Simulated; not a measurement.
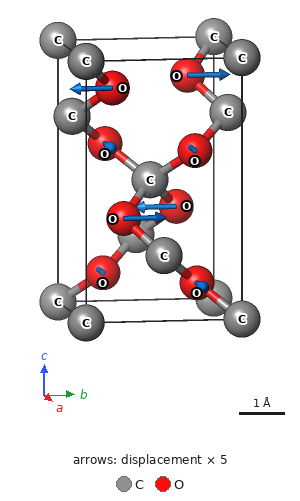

This is a relaxation of crystalline CO₂ (built on the CO2-type type). The starting structure is drawn; blue arrows show the displacements (the part carried along by the change of the cell is left out), 5 times their true length.

Style: ball-and-stick. Shown: the conventional cell (2 times the calculation's cell), slightly off an axis. Lengths and directions refer to the drawn axes.

Method: DFT PBE, scalar-relativistic, plane waves, PAW. Set-up: plane-wave cutoff 420 eV; k-point mesh 12 × 12 × 12; occupations gaussian; smearing width 0.05 eV; no spin polarisation; cell and atoms relaxed; force threshold 0.01 eV/Å; at most 60 steps.

Which element moves most?

Oxygen: up to 0.20 Å, against 0.00 Å for carbon.

What did the optimiser do to the structure, and how much energy did it gain?

The largest moves relative to the cell, 0.20 Å, are those of O atoms. C stays in place. The drawn cell changes as follows: a = b 3.564 → 3.965 Å (+11.3 %), c 5.938 → 5.983 Å (+0.8 %); the volume changes by +24.7 %. Near-neighbour distances that change, for instance: C–O 1.388 → 1.402 Å. Among the angles between lasting bonds that change: C–O–C 113.3° → 124.6°. The space group stays I-42d (No. 122). After 11 accepted moves (16 points after the start) the energy has fallen by 209 meV per atom. Largest force component: 1.6 eV/Å at the start, 0.00013 eV/Å at the end. The pressure goes from 33.73 to 0.00 GPa. The line search rejected the trial step at point 3 of the run, counted from 0. At 4 points the geometry stayed and the basis and grid were re-selected for the new cell (energy shift of 28.9 meV per atom at most each time). The run took 81 s on 4 threads of Arm Neoverse V1, with other jobs on the host, peak memory 0.52 GiB.
